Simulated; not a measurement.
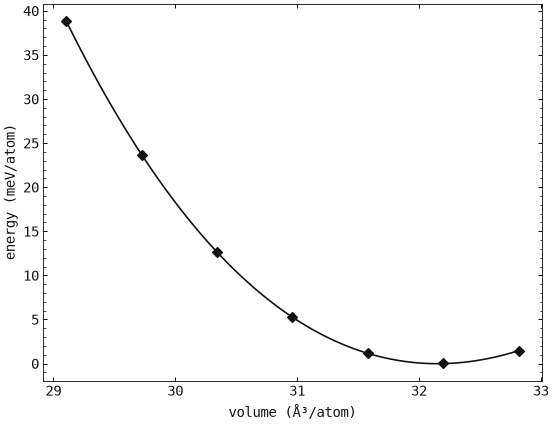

The figure shows the energy against volume for SrPb₃, space group P4/mmm (No. 123).

Starting cell:
```xyz
4
Lattice="4.9650 0.0000 0.0000 0.0000 4.9650 0.0000 0.0000 0.0000 5.0240" Properties=species:S:1:pos:R:3 pbc="T T T"
Pb    2.4825    0.0000    2.5120
Pb    0.0000    2.4825    2.5120
Pb    2.4825    2.4825    0.0000
Sr    0.0000    0.0000    0.0000
```

How it was computed, with an electronic-structure code: plane-wave DFT, no spin polarisation; energies at scaled volumes of the given cell, shape and fractions fixed, counted from the fit's minimum, third-order Birch-Murnaghan fit. Level: PBE.

- k mesh: 6×6×6
- occupations: Fermi–Dirac
- smearing width: 0.05 eV
- potentials: built-in PAW
- wave cutoff: 420 eV
- density cutoff: 1680 eV

From this curve and the settings, what does the calculation give for the pressure at the same points?

The pressure falls from 4.49 GPa at volume 29.10 Å³/atom to −0.70 GPa at 32.82 Å³/atom, and changes sign near 32.16 Å³/atom.

| volume (Å³/atom) | pressure (GPa) |
| --- | --- |
| 29.10 | 4.49 |
| 29.72 | 3.37 |
| 30.34 | 2.37 |
| 30.96 | 1.47 |
| 31.58 | 0.67 |
| 32.20 | −0.05 |
| 32.82 | −0.70 |

Caveats: spin-orbit coupling left out, heavy elements; the atomic fractions, and in a volume scan the shape, are frozen while scaling, which makes layered, chain and framework solids too stiff.

Run time: the PBE equation of state behind this (4 atoms in its input) needed 35 s of wall time on 2 threads of Arm Neoverse V1. The host was shared, and the program was a development build.
